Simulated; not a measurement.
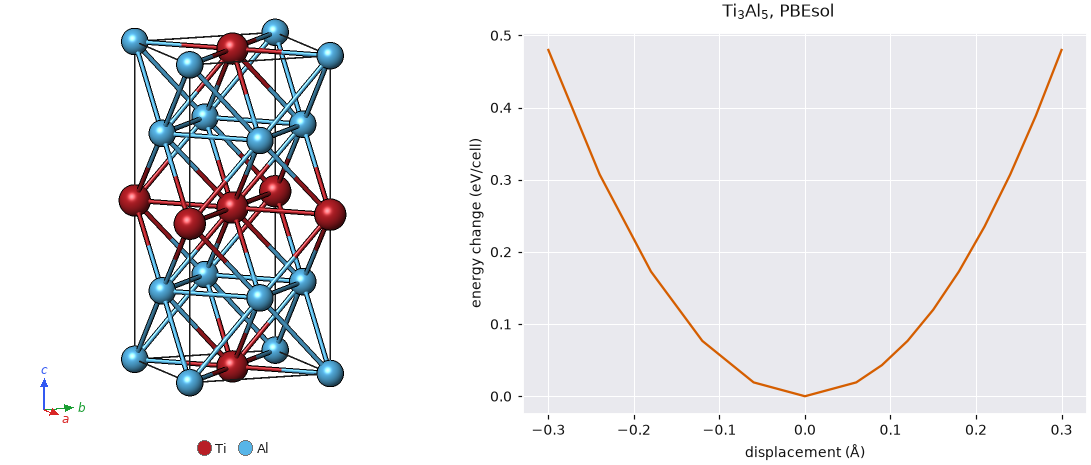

The figure shows the energy change against displacement for Ti₃Al₅, space group P4/mmm (No. 123). The cell is drawn beside the plot.

Structure:
```xyz
8
Lattice="3.8833 0.0000 0.0000 0.0000 3.8833 0.0000 0.0000 0.0000 8.2969" Properties=species:S:1:pos:R:3 pbc="T T T"
Ti    0.0000    0.0000    4.1484
Ti    1.9416    1.9416    0.0000
Ti    1.9416    1.9416    4.1484
Al    0.0000    1.9416    2.0937
Al    0.0000    1.9416    6.2032
Al    1.9416    0.0000    2.0937
Al    1.9416    0.0000    6.2032
Al    0.0000    0.0000    0.0000
```

Computed with an electronic-structure code: one atom of a crystal moved along a line, all else fixed, by plane-wave density functional theory with PAW datasets, free energies less that of the undisturbed cell, pressure positive in compression; scalar-relativistic. Level: PBEsol, no spin polarisation.

```csv
setting,value
wave cutoff,420 eV
k mesh,10×10×6
occupations,Gaussian
smearing width,0.15 eV
k shift,"(0, 0, 0) (mesh steps)"
start,relaxed
moved atom,1
direction,"(0, 1, 0) (Cartesian unit vector)"
```

The points at displacement −0.24, −0.12, 0.06, 0.18 and 0.3 follow from computed ones by symmetry.

From this curve and the settings, what does the calculation give for the force along the direction (sum over moved atoms) and pressure at the same points?

The force along the direction (sum over moved atoms) falls from 3.19 eV/Å at displacement −0.30 Å to −3.19 eV/Å at 0.30 Å, and changes sign near 0.00 Å. The pressure goes from 1.246 GPa at displacement −0.30 Å to 1.246 GPa at 0.30 Å, not monotonically, with a low of −0.010 GPa at 0.00 Å.

```csv
displacement (Å),force along the direction (sum over moved atoms) (eV/Å),pressure (GPa)
-0.30,3.19,1.246
-0.24,2.56,0.811
-0.18,1.92,0.459
-0.12,1.28,0.201
-0.06,0.64,0.043
0.00,0.00,-0.010
0.06,-0.64,0.043
0.09,-0.96,0.109
0.12,-1.28,0.201
0.15,-1.60,0.318
0.18,-1.92,0.459
0.21,-2.24,0.624
0.24,-2.56,0.811
0.27,-2.88,1.019
0.30,-3.19,1.246
```

Time and hardware: 10 of the runs behind this (PBEsol single point; inputs of 8 atoms) took 7.4 to 13 s of wall time each (median 13 s), on 2 threads of Intel Xeon 6975P-C (Granite Rapids). Launch command: `dft run input.yaml --threads 2 --pin off --max-ram 5120MiB --backend cpu --events-out ev --progress --plain --runs-dir out`. The hosts were shared, and the program was a development build.
